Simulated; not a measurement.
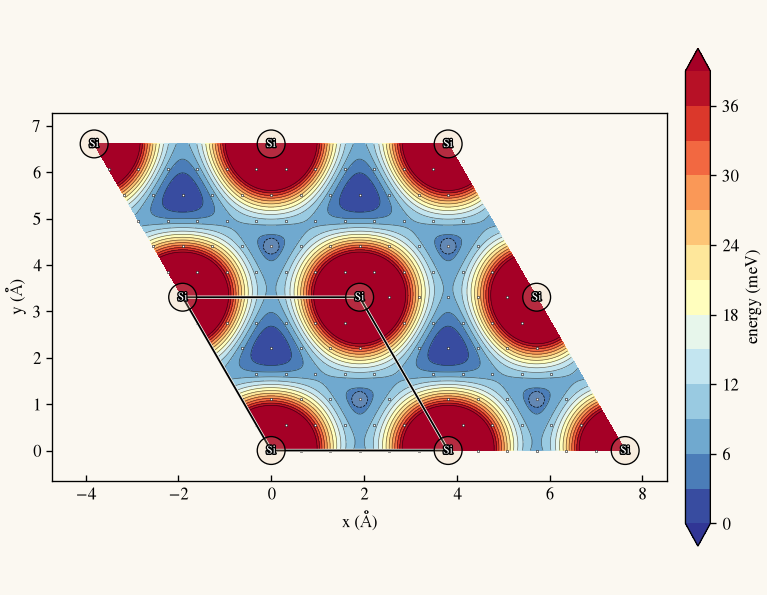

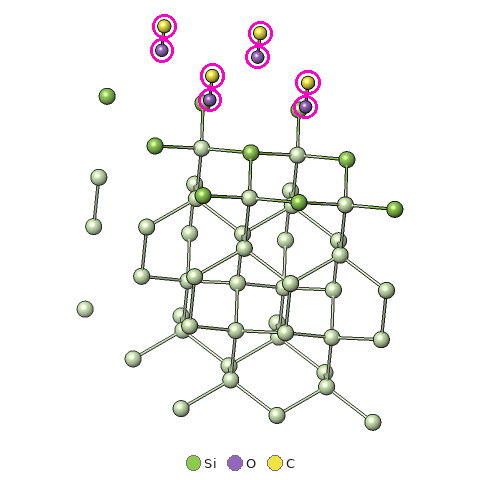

Energy landscape of CO on a Si(001) slab cut from the P6_3/mmc phase, its upper half relaxed before the scan (8 atoms of substrate and one adsorbate in a 1 × 1 cell). 
- CO (O end down) is moved over the surface cell at a fixed height above a rigid substrate; the origin of the map has the adsorbate above Si8; the height is held at 3.10 Å.
- Places are given modulo a cell vector. The map is drawn in real space over the plane of the surface.
- The grid has 6 × 6 points; 10 points were computed and 26 follow by symmetry.
- Energies: meV, counted from the lowest grid point.
- With one adsorbate in each 1 × 1 cell, its nearest image is 3.8 Å away, so neighbouring adsorbates interact. At a fixed height the lowest place need not be the adsorption site.
- Level of theory: DFT PBE+D3(BJ), scalar-relativistic, plane waves, PAW. Settings: cutoff 420 eV, k-mesh 9×9×1, gaussian smearing 0.05 eV, no spin polarisation.

Drawn: filled contours, dots at the grid points, labelled circles for the atoms of the top layer and small ones for the second layer, the outline of one cell of the 2 × 2 shown, one colour for all values above the top of the scale. Between grid points the surface is interpolated. The second picture is the structure at the lowest point; rings mark the moved atoms.

**Describe this landscape.**

The lowest grid point is at a threefold hollow, (2/6, 4/6) of the cell vectors. A higher local minimum lies near a threefold hollow over a second-layer Si atom, (4/6, 2/6) of the cell vectors (4.9 meV above the lowest at that grid point). The highest grid point, the top site over a surface Si atom, (0/6, 0/6) of the cell vectors, lies 83 meV above the lowest. On the interpolated surface the easiest way out of the lowest well to the well at a threefold hollow over a second-layer Si atom, (4/6, 2/6) of the cell vectors passes a barrier of about 8.6 meV.

The input of one point:

```yaml
crystal:
  lattice:
    - [3.8155170209, 0.0, 0.0]
    - [-1.9077585104, 3.3043346686, 0.0]
    - [0.0, 0.0, 29.0374813843]
  atoms:
    - { symbol: Si, position: [0.6666666667, 0.3333333333, 0.137752994] }
    - { symbol: Si, position: [0.3333333333, 0.6666666667, 0.1651887582] }
    - { symbol: Si, position: [0.3333333333, 0.6666666667, 0.2464562197] }
    - { symbol: Si, position: [0.6666666667, 0.3333333333, 0.2738919838] }
    - { symbol: Si, position: [0.6666666667, 0.3333333333, 0.3550179461] }
    - { symbol: Si, position: [0.3333333333, 0.6666666667, 0.3820480154] }
    - { symbol: Si, position: [0.3333333333, 0.6666666667, 0.4649561733] }
    - { symbol: Si, position: [0.6666666667, 0.3333333333, 0.4885920096] }
    - { symbol: O, position: [1.0, 1.0, 0.59535058] }
    - { symbol: C, position: [1.0, 1.0, 0.6349545658] }
basis:
  ecutwfc: 420
kpoints:
  mp_grid: { grid: [9, 9, 1] }
hamiltonian:
  xc: pbe
  pseudopotentials: { kind: paw, paw: { folder: soft_1 } }
  dispersion: d3bj
scf:
  occupations: { method: gaussian, width: 0.05 }
output:
  forces: true
  eigenvalues: true
efield:
  axis: 3
  dipole_correction: true
  ramp_width: 0.04
```

Each point was launched as `dft run input.yaml --threads 1 --pin off --max-ram 3072MiB --backend cpu --events-out ev --progress --plain --runs-dir out`. Time for the 10 points that were run: 12 min on 1 thread of Arm Neoverse N1 (shared host).
